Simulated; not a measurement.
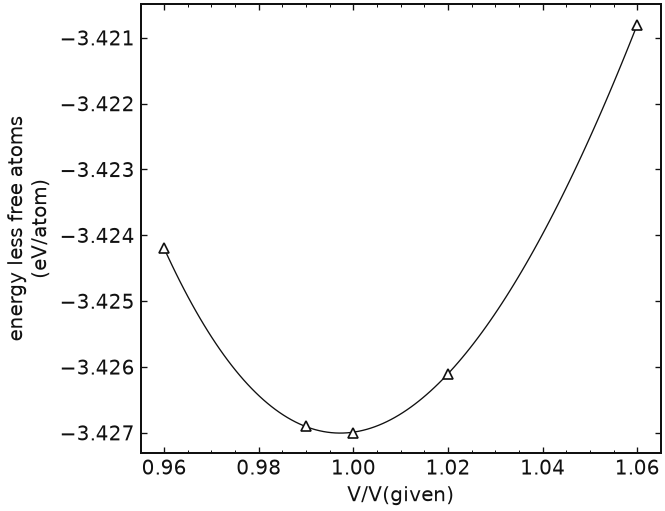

The picture above shows the energy less free atoms against V/V(given) for RbCl, space group Fm-3m (No. 225).

The given structure:
```yaml
crystal:
  lattice:
    - [0.00000, 3.27400, 3.27400]
    - [3.27400, 0.00000, 3.27400]
    - [3.27400, 3.27400, 0.00000]
  atoms:
    - { symbol: Rb, position: [0.00000, 0.00000, 0.00000] }
    - { symbol: Cl, position: [0.50000, 0.50000, 0.50000] }
```

Method: periodic Kohn-Sham DFT of a crystal at fixed atoms, scaled to the stated factor times the given cell; pressure positive in compression, energy less spherical unpolarised free atoms. Level: PBEsol.

method all-electron LAPW; relativity scalar; k mesh 7×7×7; occupations Fermi–Dirac; smearing width 0.02 eV; basis error target 1 (meV/atom); nucleus Gaussian.

V(given) is 35.09 Å³/atom.

From this curve and the settings, what does the calculation give for the pressure at the same points?

The pressure falls from 0.704 GPa at V/V(given) 0.96 to −0.854 GPa at 1.06, and changes sign near 1.00.

```
V/V(given)  pressure (GPa)
      0.96           0.704
      0.99           0.132
      1.00          -0.036
      1.02          -0.343
      1.06          -0.854
```

Cost: 5 timed runs behind this (inputs of 2 atoms) needed 3 to 4.5 s of wall time each (median 3 s), on one thread of Intel Xeon 6975P-C (Granite Rapids). Launch command: `dft run input.yaml --threads 1 --pin off --max-ram 3072MiB --backend cpu --events-out ev --progress --plain --runs-dir out`. The hosts were shared, so the times are rough. The program was a development build.
